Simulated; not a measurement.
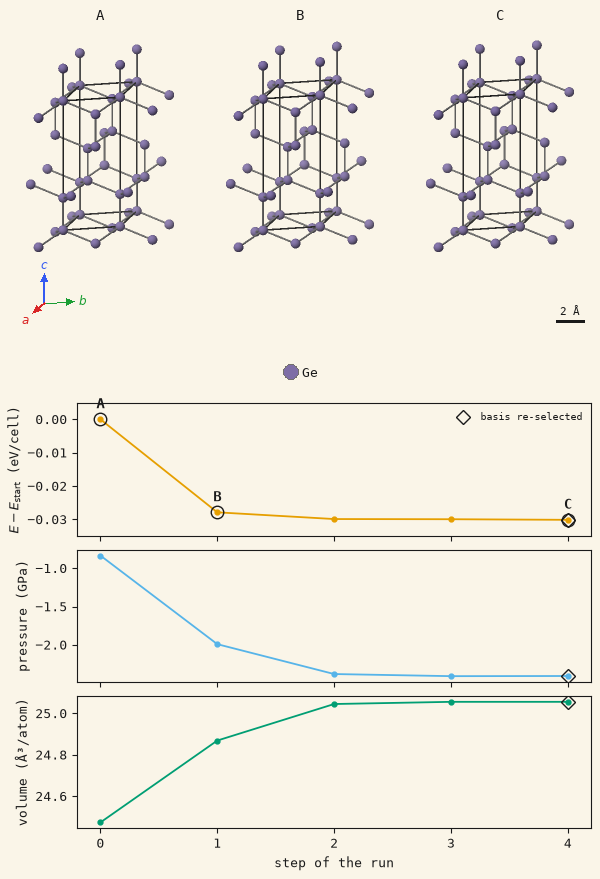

Frames of a relaxation of solid Ge (set up in R-3m), marked on the history of the run. A ball-and-stick model of the conventional cell (3 times the calculation's cell), seen slightly off an axis. Lengths and directions refer to the drawn axes.

Case: film's bulk on the substrate's plane, third vector and atoms relaxed.

These are results of DFT PBE, scalar-relativistic, plane waves, PAW, not measurements. Set-up: plane-wave cutoff 420 eV; k-point mesh 9 × 9 × 11; occupations gaussian; smearing width 0.1 eV; no spin polarisation; cell relaxed at fixed a, b, gamma; force threshold 0.01 eV/Å; at most 50 steps.

### What happens along the run?

The energy falls by 30.1 meV per cell of the calculation in 3 accepted moves (4 points after the start). Largest force component: 0.65 eV/Å at the start, 0.0024 eV/Å at the end. The pressure goes from −0.83 to −2.41 GPa. The SCF was repeated once at an unchanged geometry on a basis and grid sized afresh for the cell, which shifted the energy by 0.2 meV per cell of the calculation at most. The largest moves relative to the cell, 0.019 Å, are those of Ge atoms. The volume changes by +2.4 %, with a = b unchanged at 4.196 Å, c 9.631 → 9.860 Å (+2.4 %). Among the contacts that change: Ge–Ge 2.408 → 2.504 Å, Ge–Ge 2.552 → 2.546 Å. The space group stays R-3m (No. 166). Energy changes below include the shifts from bases selected anew. From step 0 to 1: Ge atoms move most (0.02 Å), volume +1.6 %, energy −27.9 meV per cell of the calculation. From step 1 to 4: volume +0.8 %, energy −2.3 meV per cell of the calculation.

| step | E − E(0), meV/atom | largest force component, eV/Å | pressure, GPa | volume, Å³/atom | note |
| --- | --- | --- | --- | --- | --- |
| 0 | 0.00 | 0.6550 | -0.83 | 24.473 |  |
| 1 | -13.94 | 0.1393 | -1.99 | 24.869 |  |
| 2 | -14.95 | 0.0298 | -2.38 | 25.045 |  |
| 3 | -14.98 | 0.0024 | -2.41 | 25.056 |  |
| 4 | -15.07 | 0.0024 | -2.41 | 25.056 | same geometry, new basis |

Time and hardware: the PBE cell relaxation behind this (2 atoms in its input) took 44 s of wall time on 2 threads of AMD EPYC 7R43 (Zen 3), with a peak memory of 0.54 GiB. The command was `dft run input.yaml --threads 2 --pin off --max-ram 5120MiB --backend cpu --events-out ev --progress --plain --runs-dir out`. The host was shared with other jobs. The program was a development build.
